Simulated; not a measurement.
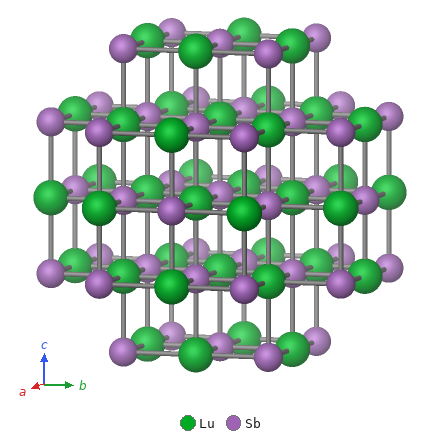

System LuSb (space group Fm-3m, No. 225); source of the atomic positions: the input geometry of an electronic-structure calculation (not necessarily at equilibrium).

Bonds are taken as Lu–Sb below 3.4 Å. The graph is simplified in the usual way: terminal and isolated atoms are pruned, two-connected atoms become edges.

Q: What kind of net remains, and which atoms are its nodes?

A: A uninodal 6-connected, three-periodic net: Lu and Sb are 6-connected nodes.

Q: Which named net is it?

A: It is the pcu net, known from NaCl, ReO3 and the B-X framework of perovskite.

Q: Is the net interpenetrated?

A: It is a single net, without interpenetration.

Q: Give the first six terms of the coordination sequence (nodes one, two, three … edges away).

A: Lu and Sb: 6, 18, 38, 66, 102, 146.

The simplified net, drawn on the atoms' positions. Nodes are coloured by element. Short stubs are edges that leave the cut-out.

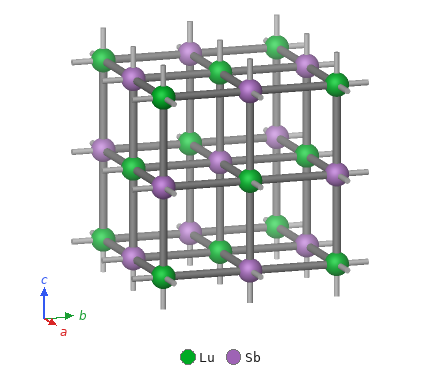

Time and hardware: the calculation behind this (2 atoms in its input) needed 16 s on one thread (processor not recorded). The command was `dft run input.yaml --threads 1 --pin off --max-ram 2048MiB --backend cpu --events-out ev --progress --plain --runs-dir out`. The program was a development build.
